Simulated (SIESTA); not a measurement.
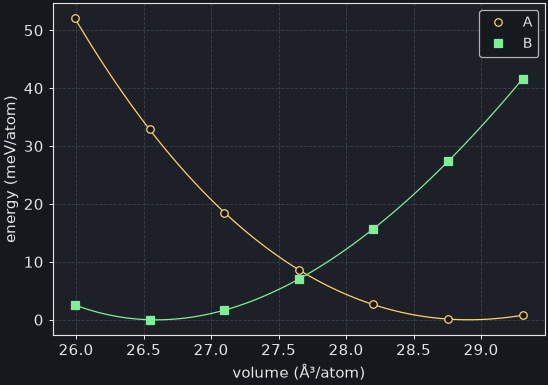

The figure compares two calculations of the energy against volume, each curve from its own zero. The first is for Sn, space group I4_1/amd (No. 141).

The cell holds 2 atoms.

Calculation (SIESTA 5.4.2): DFT in numerical atomic orbitals with pseudopotentials, no spin polarisation; energies at scaled volumes of the given cell, shape and fractions fixed, counted from the fit's minimum, third-order Birch-Murnaghan fit. Level: PBE.

```csv
setting,value
k mesh,9×9×9
occupations,Fermi–Dirac
smearing width,0.05 eV
potentials,"PseudoDojo 0.4 standard, converted to PSML, two zetas on semicore shells"
program settings,"basis DZP, mesh cutoff 500 Ry"
```

In the second, the level changes from PBE to LDA.

> Which of A and B is the second calculation, and what did the change do?

B. The equilibrium volume falls from 28.91 to 26.59 Å³/atom (−8.0 %) and the bulk modulus rises from 46.5 to 57.8 GPa (+24 %). As usual, the local density approximation binds more tightly than this gradient-corrected functional.

For both, limits of the calculation: mulliken charges mean little with such far-reaching orbitals; the atomic fractions, and in a volume scan the shape, are frozen while scaling, which makes layered, chain and framework solids too stiff.

V0 and the bulk modulus come from third-order Birch–Murnaghan fits.

Wall time of the runs with 2 atoms in the input: LDA single point (7 runs), 75 to 91 s each; PBE single point (7 runs), 4.3 to 5.7 min each; LDA equation of state, 9.7 min; PBE equation of state, 34 min. They ran on one thread of Arm Neoverse V1 or Intel Xeon at 2.5 GHz (Skylake/Cascade Lake). Each time covers all that its run computed. The hosts were shared with other jobs.
